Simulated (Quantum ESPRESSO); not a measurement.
# A series of single points on CuAu3

System: CuAu3 (Pm-3m, 4 atoms in the cell).
Method: Kohn-Sham DFT of a periodic cell, PBEsol, GBRV 1.5 PBEsol, no spin polarisation (Quantum ESPRESSO 7.5).

The 7 runs differ only in the geometry, by an even scaling of the cell at fixed fractional positions. The structure derives from an entry of the Crystallography Open Database.

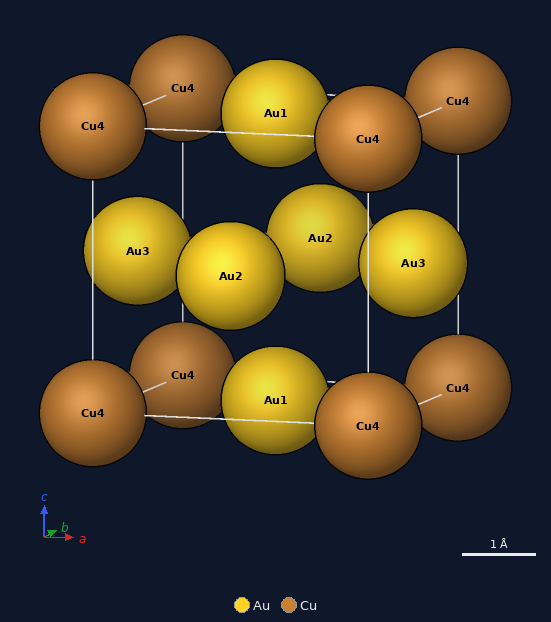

Figure 1. The structure of run 4 (spheres-only view of the cell of the calculation, seen slightly off an axis; atoms are numbered from 1 in the order of the input). An atom can appear more than once, as a periodic image.

**Input file of run 4**
```
&CONTROL
  calculation = 'scf'
  prefix = 'pwscf'
  outdir = './tmp'
  pseudo_dir = './pseudo'
  tprnfor = .true.
  tstress = .true.
  disk_io = 'low'
/
&SYSTEM
  ibrav = 0
  nat = 4
  ntyp = 2
  ecutwfc = 56
  ecutrho = 448
  nbnd = 36
  occupations = 'smearing'
  smearing = 'fd'
  degauss = 0.00367493
/
&ELECTRONS
  conv_thr = 8d-10
  electron_maxstep = 120
  mixing_beta = 0.5
/
ATOMIC_SPECIES
Au   196.9666 au_pbesol_v1.uspp.F.UPF
Cu    63.5460 cu_pbesol_v1.2.uspp.F.UPF
CELL_PARAMETERS angstrom
   3.9800000000    0.0000000000    0.0000000000
   0.0000000000    3.9800000000    0.0000000000
   0.0000000000    0.0000000000    3.9800000000
ATOMIC_POSITIONS crystal
Au     0.5000000000    0.5000000000    0.0000000000
Au     0.5000000000    0.0000000000    0.5000000000
Au     0.0000000000    0.5000000000    0.5000000000
Cu     0.0000000000    0.0000000000    0.0000000000
K_POINTS automatic
7 7 7 0 0 0
```

**File pp_density.in of run 4**
```
&INPUTPP
  prefix = 'pwscf'
  outdir = './tmp'
  filplot = 'density.dat'
  plot_num = 0
/
&PLOT
  nfile = 1
  filepp(1) = 'density.dat'
  iflag = 3
  output_format = 6
  fileout = 'density.cube'
/
```

**File pp_potential.in of run 4**
```
&INPUTPP
  prefix = 'pwscf'
  outdir = './tmp'
  filplot = 'potential.dat'
  plot_num = 11
/
&PLOT
  nfile = 1
  filepp(1) = 'potential.dat'
  iflag = 3
  output_format = 6
  fileout = 'potential.cube'
/
```

Command:
```bash
OMP_NUM_THREADS=1 mpirun -n 2 pw.x -nk 2 -in pw.in > pw.out
OMP_NUM_THREADS=1 mpirun -n 1 pp.x -in pp_density.in > pp_density.out
OMP_NUM_THREADS=1 mpirun -n 1 pp.x -in pp_potential.in > pp_potential.out
```

Run 2 has the same physical settings and fractional positions; its lattice vectors (Å) are:
```
   3.926210    0.000000    0.000000
   0.000000    3.926210    0.000000
   0.000000    0.000000    3.926210
```

**Results, with one run withheld**

```tsv
run	volume per atom (Å³)	free energy per atom, from the lowest run given (meV)	pressure (GPa)
1	14.816	27.19	11.14
2	15.131	?	?
3	15.446	1.09	2.25
4	15.761	0.00	−1.30
5	16.076	5.58	−4.51
6	16.392	16.95	−7.22
7	16.707	33.36	−9.58
```

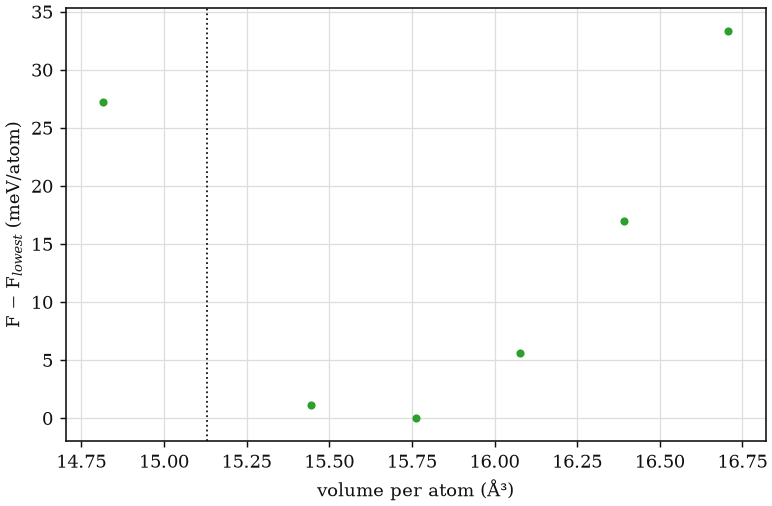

Figure 2. Free energy per atom of the runs given; the dotted line marks run 2.

Estimate the energy of run 2 from the others.

A cubic polynomial in V^(−2/3) (the Birch–Murnaghan form), fitted to the 6 runs given, misses them by at most 0.01 meV per atom. With x = V^(−2/3) − 0.15851 Å⁻², it reads F = 0.8893 − 1972.7 x + 7.3956e+05 x² + 4.2287e+06 x³ (meV per atom). At run 2 it gives 9.78 meV per atom, and the run itself gives 9.79. The slope of the fit gives a pressure −dF/dV of 6.54 GPa there, and the run prints 6.44 GPa. The two needn't agree exactly: the fit is approximate, and the printed stress carries an error of its own. The fit has its minimum at 15.650 Å³ per atom, where V d²F/dV² gives 176 GPa: the bulk modulus at this level, since symmetry fixes the shape and the positions.

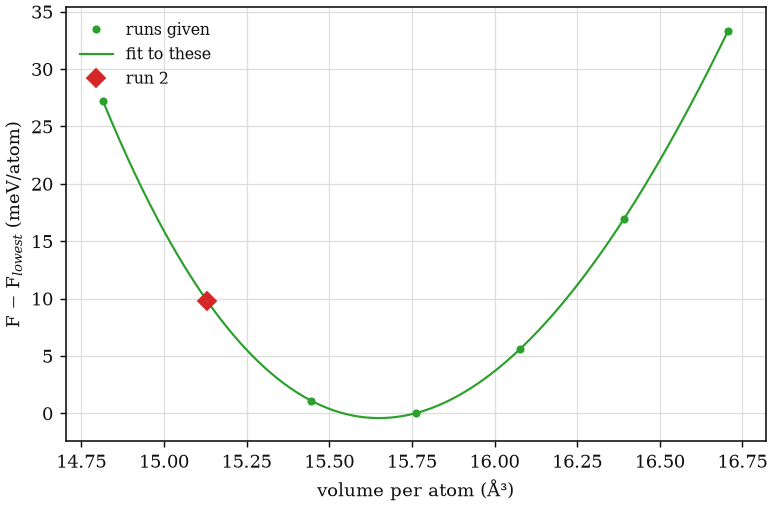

Figure 3. The fit and the withheld run.

**Some lines of the output (run 2)**
```
[...]
     total energy              =    -747.76875174 Ry
     total energy              =    -747.76730560 Ry
     total energy              =    -747.76845474 Ry
     total energy              =    -747.76848762 Ry
     total energy              =    -747.76851524 Ry
     total energy              =    -747.76851921 Ry
     total energy              =    -747.76851948 Ry
     total energy              =    -747.76851952 Ry
     total energy              =    -747.76851953 Ry
     the Fermi energy is    16.5003 ev
!    total energy              =    -747.76851953 Ry
     The total energy is F=E-TS. E is the sum of the following terms:
     Computing stress (Cartesian axis) and pressure
          total   stress  (Ry/bohr**3)                   (kbar)     P=       64.36
```

Notes: Spin–orbit coupling is left out, which matters for Au.

Cost: 7 timed runs behind this (PBEsol single point; inputs of 4 atoms) took 34 to 39 s of wall time each (median 38 s), on 2 MPI ranks of Arm Neoverse V2. The hosts were shared with other jobs.
